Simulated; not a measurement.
System: CoSi₂, space group Fm-3m (No. 225).

Starting cell:
```cif
data_structure
_symmetry_space_group_name_H-M 'P 1'
_symmetry_Int_Tables_number 1
_cell_length_a 3.7900
_cell_length_b 3.7900
_cell_length_c 3.7900
_cell_angle_alpha 60.000
_cell_angle_beta 60.000
_cell_angle_gamma 60.000
_cell_volume 38.49
loop_
_atom_site_label
_atom_site_type_symbol
_atom_site_fract_x
_atom_site_fract_y
_atom_site_fract_z
_atom_site_occupancy
Co1 Co 0.00000 0.00000 0.00000 1
Si1 Si 0.25000 0.25000 0.25000 1
Si2 Si 0.75000 0.75000 0.75000 1
```

How it was computed, with an electronic-structure code: volume, enthalpy and cell of a crystal along a series of hydrostatic pressures at zero temperature, keeping its symmetry; changes are against the given cell; the k mesh follows the cell and the gap; plane waves with PAW datasets, Γ-centred k mesh; energies extrapolated to zero smearing. Level: PBE, no spin polarisation.

- wave cutoff: 420 eV
- occupations: Gaussian
- k mesh at zero pressure: 14×14×14
- smearing width at zero pressure: 0.1 eV

The change of b equals the change of a; the change of c equals the change of a.

Describe the result: the volume change, change of a and enthalpy change against applied pressure. The applied pressure takes the values −1, 0, 1, 4, 12, 25, 50, 90 GPa.

The volume change falls from 0.57 % at applied pressure −1 GPa to −24.01 % at 90 GPa. The change of a falls from 0.19 % at applied pressure −1 GPa to −8.75 % at 90 GPa. The enthalpy change rises from −0.08 eV/atom at applied pressure −1 GPa to 6.16 eV/atom at 90 GPa. The solid is metallic at every point.

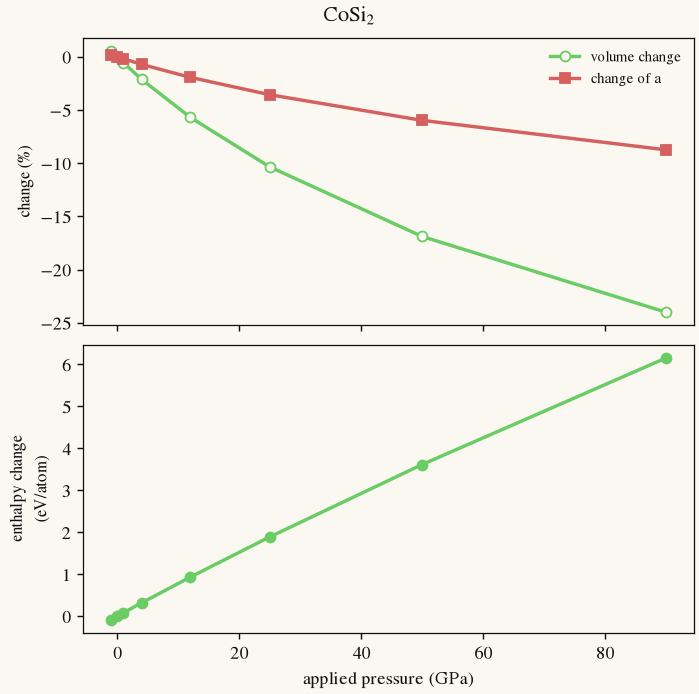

Keep in mind: far from the equilibrium volume; no spin polarisation, a magnetic state may lie lower.

Timing: 8 timed runs behind this (inputs of 3 atoms) took 15 to 28 s of wall time each (median 22 s), on one thread of Intel Xeon Platinum 8488C (Sapphire Rapids), where recorded. Of these: PBE cell relaxation, 20 s. Launch command of the longest: `dft run input.yaml --threads 1 --pin off --max-ram 1331MiB --backend cpu --events-out ev --progress --plain --runs-dir out`. Some hosts were shared, so the times are rough. The program was a development build.
